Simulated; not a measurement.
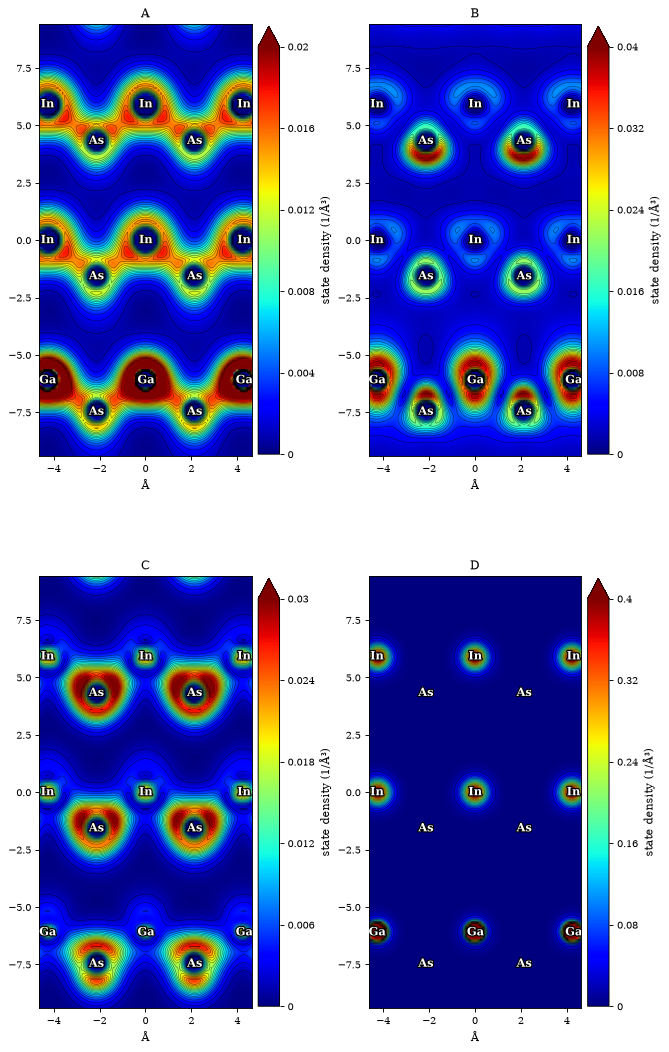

In2GaAs3: densities of the states in four energy windows, on the (010) plane of the conventional cell.

Space group I-4m2. No gap opens at this level; semilocal functionals can close small gaps. The cell comes from a database of computed structures, not from a measurement.

Method: DFT PBE, scalar-relativistic, plane waves, PAW.

Core electrons are frozen (PAW), so the fields are smoothed inside the atomic spheres.

The windows, about the Fermi level, are −14.8 to −14.2 eV, −6.5 to −4.3 eV, −1.2 to 0.0 eV and 0.0 to +1.2 eV. Which panel shows which?

Answer. Panel A: −6.5 to −4.3 eV, the lower third of the occupied valence band, mainly As 4p (45 %), In 5s (30 %) and Ga 4s (15 %).
Panel B: 0.0 to +1.2 eV, the empty states just over the Fermi level, mainly As 4p (25 %), Ga 4s (15 %) and As 4s (15 %).
Panel C: −1.2 to 0.0 eV, the filled states just under the Fermi level, mainly As 4p (75 %) and In 5p (15 %).
Panel D: −14.8 to −14.2 eV, a separate group of bands (semicore or deep states), mainly In 4d (65 %) and Ga 3d (35 %).
The characters are Löwdin shares on a minimal set of atomic orbitals.

Cost of the run: 14 s on 2 threads of Intel(R) Xeon(R) 6975P-C (Granite Rapids), with other jobs on the host, peak memory 0.78 GiB.
